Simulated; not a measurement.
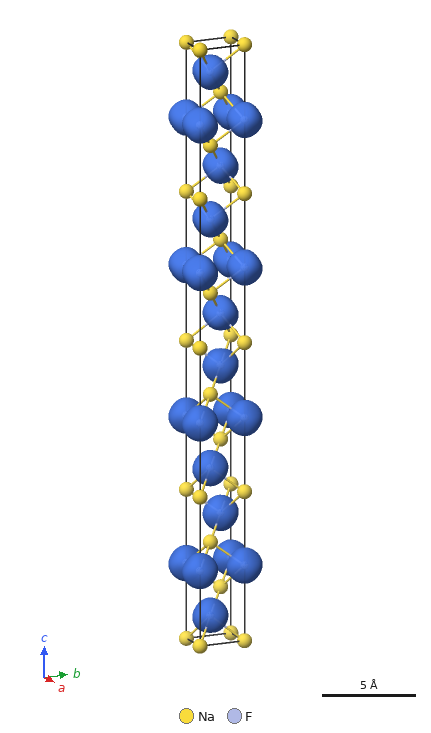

*NaF (interface cell). Isosurface of the electron localisation function at 0.6 (blue), seen slightly off an axis. Only the valence region is drawn (cores and ρ < 0.01 e/Å³ removed). Sticks mark near contacts.*

Level of theory: DFT PBEsol, scalar-relativistic, plane waves, PAW.

**Where are the electrons localised?**

The surface consists of twelve regions wrapped around F (the valence shell of each), counted in one cell of 24 atoms. Regions shared between cells count once.

Values along some short contacts:
Na–F (2.31 Å): the ELF is about 0.05 at the midpoint; a largely ionic contact. Na–F (2.36 Å): the ELF is about 0.05 at the midpoint: a largely ionic contact.

**Does the calculation give a band gap?**

It is gapped, with a Kohn–Sham gap of 6.0 eV on the k-point mesh, an upper bound to the gap of this method.

The PBEsol cell relaxation behind this (24 atoms in its input) needed 2.1 min (wall time) on 2 threads of Arm Neoverse V2, with a peak memory of 0.96 GiB. The host was shared with other jobs. The program was a development build.
